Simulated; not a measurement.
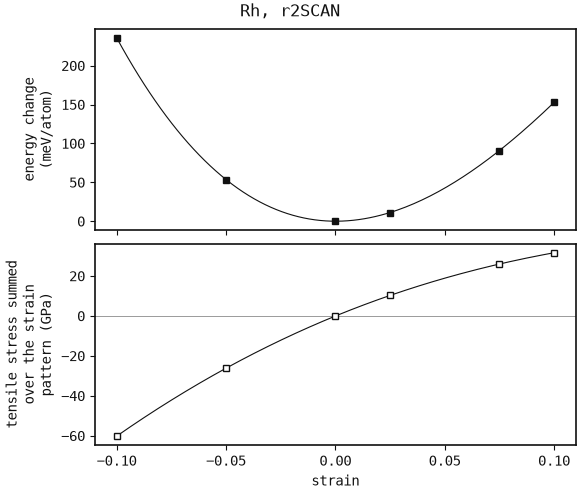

The plot gives the computed energy change and tensile stress summed over the strain pattern against strain for Rh, space group Fm-3m (No. 225).

Cell as given: a = 2.687 Å, b = 2.687 Å, c = 2.687 Å, α = 60.00°, β = 60.00°, γ = 60.00°; 1 atom.

Calculation: homogeneous strain of a crystal along one Voigt pattern with engineering shear, fractional coordinates fixed, by plane-wave density functional theory with PAW datasets, free energies less that of the undisturbed cell; scalar-relativistic. Level: r2SCAN, no spin polarisation.

wave cutoff 500 eV; k mesh 28×28×28; occupations Gaussian; smearing width 0.15 eV; k shift (0, 0, 0) (mesh steps); start relaxed; strain pattern (1, 0, 0, 0, 0, 0) (xx yy zz yz xz xy with engineering shear).

Give the values behind the plot as a table.

```
strain  energy change (meV/atom)  tensile stress summed over the strain pattern (GPa)
-0.100                       236                                                -60.2
-0.050                        54                                                -26.2
 0.000                         0                                                 -0.1
 0.025                        11                                                 10.2
 0.075                        91                                                 26.0
 0.100                       153                                                 31.6
```

Time and hardware: 6 of the runs behind this (r2SCAN single point) took 27 to 72 s of wall time each (median 56 s), on one thread of Intel Xeon at 2.5 GHz (Skylake/Cascade Lake). Launch command: `dft run input.yaml --threads 1 --pin off --max-ram 2560MiB --backend cpu --events-out ev --progress --plain --runs-dir out`. The hosts were shared with other jobs. The program was a development build.
